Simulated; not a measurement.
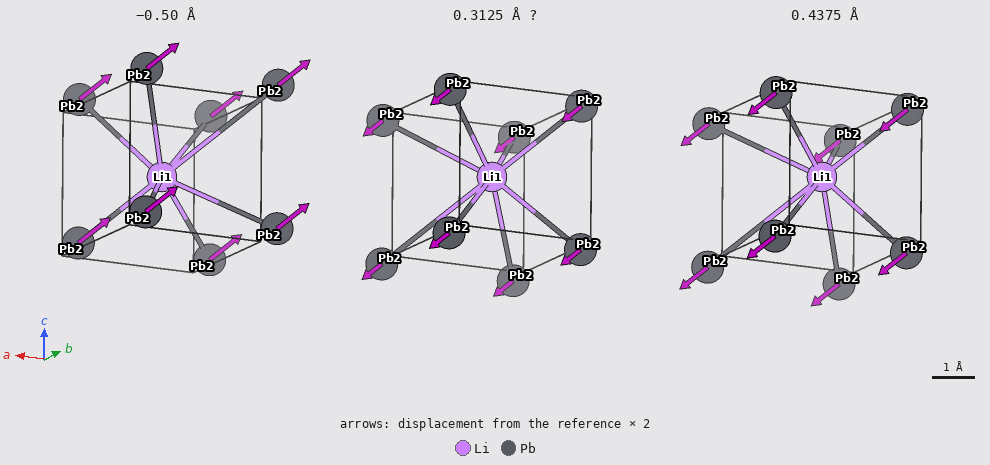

A scan of crystalline LiPb (R-3m): the whole Pb sublattice is shifted rigidly, towards the nearest copy of atom 1 (Li) at 3.058 Å, all else fixed. The picture is a ball-and-stick view of the cell of the calculation, reduced to other axes, seen from a free direction. Purple arrows: displacements from the reference. Lengths and directions refer to the drawn axes.

Computed with an electronic-structure code, DFT PBEsol, scalar-relativistic, plane waves, PAW. Set-up: plane-wave cutoff 420 eV; k-point mesh 12 × 12 × 12; occupations gaussian; smearing width 0.15 eV; no spin polarisation. Energies (free energies at the smearing named) are counted from the cell as listed in its source, which wasn't relaxed.

```tsv
displacement (Å)	E − E(ref) (meV/cell)
−0.5000	229.0
−0.2500	50.9
0.0000	0.0
0.0625	3.1
0.1250	12.4
0.1875	28.1
0.3125	?
0.3750	120.3
0.4375	169.1
```

### Estimate the missing energy from the other rows, and compare with the calculation.

A straight line between the two neighbours gives 89.6 meV/cell. A cubic through the four nearest rows (0.1250, 0.1875, 0.3750, 0.4375) gives, with Lagrange weights, (−0.2000)(12.4) + (0.5000)(28.1) + (1.0000)(120.3) + (−0.3000)(169.1) = 81.1 meV/cell. The calculation gives 81.3 meV/cell, so the cubic is 0.2 meV/cell too low and the straight line 8.3 meV/cell too high, as the curve bends upwards here.

The whole profile:

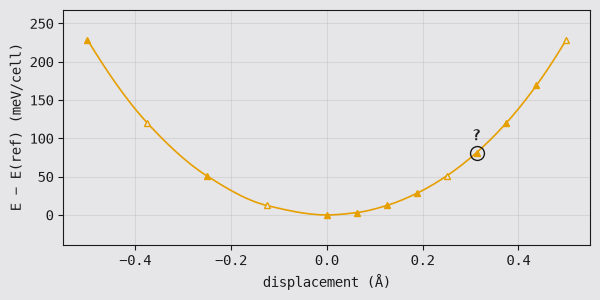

Run times: 9 of the runs behind this (PBEsol single point; inputs of 2 atoms) took 6.1 to 40 s of wall time each (median 28 s), on one thread of Arm Neoverse V1. Launch command: `dft run input.yaml --threads 1 --pin off --max-ram 2560MiB --backend cpu --events-out ev --progress --plain --runs-dir out`. The hosts were shared, and the program was a development build.
